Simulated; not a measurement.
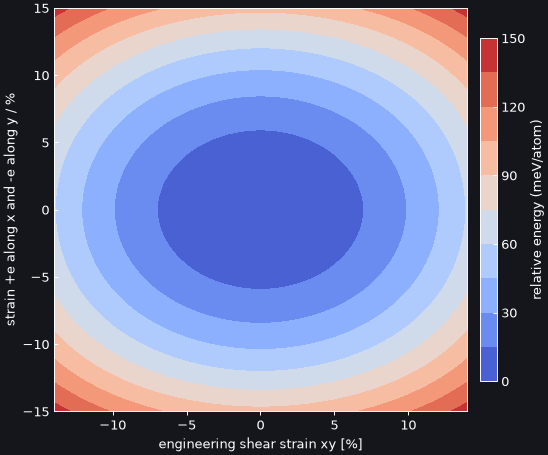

Energy landscape of Cu (Fm-3m, No. 225; 1 atom in the cell). 
- The energy is mapped over two homogeneous strains (x, y and z along the cube axes).
- Coordinates scanned: (1) engineering shear strain xy; (2) strain +e along x and -e along y.
- Nothing is relaxed (symmetry fixes all fractional coordinates).
- The grid has 7 × 7 points; 16 points were computed and 33 follow by symmetry.
- Points are written as (first, second).
- Energies: meV/atom, counted from the lowest grid point.
- All numbers below come from DFT PBE, scalar-relativistic, plane waves, PAW. Settings: cutoff 520 eV, k-mesh 20×20×20, gaussian smearing 0.15 eV, no spin polarisation.

The picture shows filled contours. Between grid points the surface is interpolated. 

Q: What does the map say about the system?

A: The lowest grid point is at (0.0 %, 0 %). No other kind of well shows on this grid. The highest grid point, (−14.0 %, −15 %), lies 142 meV/atom above the lowest. Round the minimum the two coordinates are nearly uncoupled.

Time for the 16 points that were run: 11 min on 1 thread of Arm Neoverse N1, on a shared host.

PAW datasets: the set soft_1.
